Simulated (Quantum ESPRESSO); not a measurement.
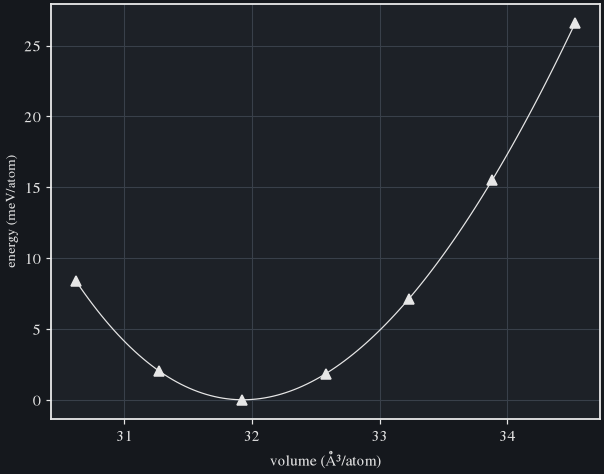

The picture above shows the energy against volume for BaS, space group Fm-3m (No. 225).

Starting cell:
```yaml
crystal:
  lattice:
    - [0.00000, 3.19375, 3.19375]
    - [3.19375, 0.00000, 3.19375]
    - [3.19375, 3.19375, 0.00000]
  atoms:
    - { symbol: Ba, position: [0.00000, 0.00000, 0.00000] }
    - { symbol: S, position: [0.50000, 0.50000, 0.50000] }
```

Calculation (Quantum ESPRESSO 7.5): plane-wave DFT, no spin polarisation; energies at scaled volumes of the given cell, shape and fractions fixed, counted from the fit's minimum, third-order Birch-Murnaghan fit. Level: PBEsol.

- k mesh: 7×7×7
- occupations: Fermi–Dirac
- smearing width: 0.05 eV
- potentials: GBRV 1.5 PBEsol
- wave cutoff: 612.3 eV
- density cutoff: 4898 eV

From this curve and the settings, what does the calculation give for the pressure at the same points?

The pressure falls from 2.11 GPa at volume 30.62 Å³/atom to −3.06 GPa at 34.53 Å³/atom, and changes sign near 31.92 Å³/atom.

```csv
volume (Å³/atom),pressure (GPa)
30.62,2.11
31.27,0.99
31.92,-0.01
32.58,-0.91
33.23,-1.71
33.88,-2.43
34.53,-3.06
```

Wall-clock times with 2 atoms in the input: PBEsol single point (6 runs), 13 to 15 s each; PBEsol equation of state, 97 s. They ran on 2 MPI ranks of Arm Neoverse V2. Launch command: `OMP_NUM_THREADS=1 mpirun -n 2 pw.x -nk 2 -in pw.in > pw.out`. This isn't a like-for-like benchmark. The hosts were shared with other jobs.
